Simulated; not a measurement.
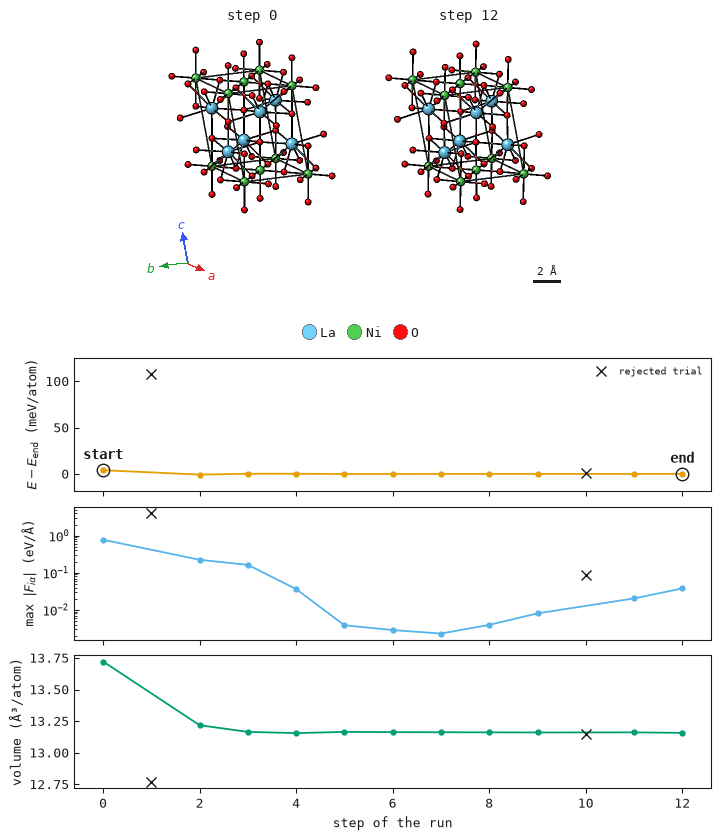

First and last geometry of a relaxation of solid La₂NiO₄ (set up in I4/mmm), with the history of the run. The picture is a ball-and-stick view of the reduced cell, seen slightly off an axis. Lengths and directions refer to the drawn axes.

The start goes back to a measured structure.

The calculation used DFT, PAW plane waves, PBE.

Input
```yaml
crystal:
  lattice:
    - [0.0, 0.0, 12.74594053]
    - [-3.88218027, 3.88218027, 0.0]
    - [1.94109014, 1.94109014, -6.37297026]
  atoms:
    - { symbol: La, position: [0.3618, 0.0, 0.0], spin: 0.0 }
    - { symbol: La, position: [0.8618, 0.5, 0.0], spin: 0.0 }
    - { symbol: La, position: [0.1382, 0.5, 0.0], spin: 0.0 }
    - { symbol: La, position: [0.6382, 0.0, 0.0], spin: 0.0 }
    - { symbol: Ni, position: [0.0, 0.0, 0.0], spin: 2.0 }
    - { symbol: Ni, position: [0.5, 0.5, 0.0], spin: -2.0 }
    - { symbol: O, position: [0.25, 0.25, 0.5], spin: 0.0 }
    - { symbol: O, position: [0.75, 0.75, 0.5], spin: 0.0 }
    - { symbol: O, position: [0.25, 0.75, 0.5], spin: 0.0 }
    - { symbol: O, position: [0.75, 0.25, 0.5], spin: 0.0 }
    - { symbol: O, position: [0.175, 0.0, 0.0], spin: 0.0 }
    - { symbol: O, position: [0.675, 0.5, 0.0], spin: 0.0 }
    - { symbol: O, position: [0.325, 0.5, 0.0], spin: 0.0 }
    - { symbol: O, position: [0.825, 0.0, 0.0], spin: 0.0 }
  symmetry: { detect: false, time_reversal: true }
kpoints:
  mp_grid: { grid: [4, 4, 8], shift: [0, 0, 0] }
magnetization:
  spin_polarized: true
scf:
  occupations: { method: gaussian, width: 0.0512 }
  lower_state_search: "off"
hamiltonian:
  pseudopotentials: { kind: paw }
  xc: pbe
basis:
  ecutwfc: 420
  fft_grid_basis: typed
relax:
  max_steps: 80
  cell: { p_target: 5.0 }
output:
  forces: true
  stress: true
  eigenvalues: true
  bader: true
  populations: true
  elf: true
  write_potential: true
  volumetric_format: npy
  dos:
    e_range: [-12, 8]
    de: 0.05
    projected: { site_lists: { La: [La], Ni: [Ni], O: [O] } }
  write_density: true
checkpoint:
  read: saved_state
```

Launched with:
```bash
dft run input.yaml --threads 2 --pin off --max-ram 4096MiB --backend cpu --events-out ev --progress --plain --runs-dir out
```

### Read the history and describe the run.

The run was cut off at its time limit before the relaxation converged, so the last structure is only a point on the way. Over 10 accepted moves (12 points after the start) the energy falls by 3.9 meV per atom. With the target pressure of 5 GPa, the enthalpy E + pV changes by −21.6 meV per atom. Largest force component: 0.78 eV/Å at the start, 0.038 eV/Å at the end. The pressure goes from −2.19 to 5.11 GPa. The line search rejected the trial steps at points 1, 10 of the run, counted from 0. O11 moves most relative to the cell: 0.066 Å along [0 −3 2]. Largest moves by element: O 0.066 Å, La 0.039 Å, Ni 0.012 Å. The volume changes by −4.1 %, with a = b 5.490 → 5.437 Å (−1.0 %), c 6.939 → 6.798 Å (−2.0 %), β 113.3° → 113.6°. Some distances before and after: La1–La4 3.533 → 3.393 Å, La2–La3 3.522 → 3.393 Å, La1–O10 2.634 → 2.548 Å, La2–O14 2.787 → 2.704 Å. Bond angles that change, for instance: La3–O8–La4 95.3° → 98.0°, La1–O13–La3 99.6° → 102.1°, La1–O11–Ni5 179.7° → 177.3°. The space group stays P1 (No. 1). The program noted that the start was displaced slightly to test its symmetry.

Run time: the run behind this (14 atoms in its input) was stopped at its time limit after 77 min of wall time on 2 threads of Arm Neoverse V1, with a peak memory of 1.6 GiB. The host was shared, so the time is rough. The program was a development build.
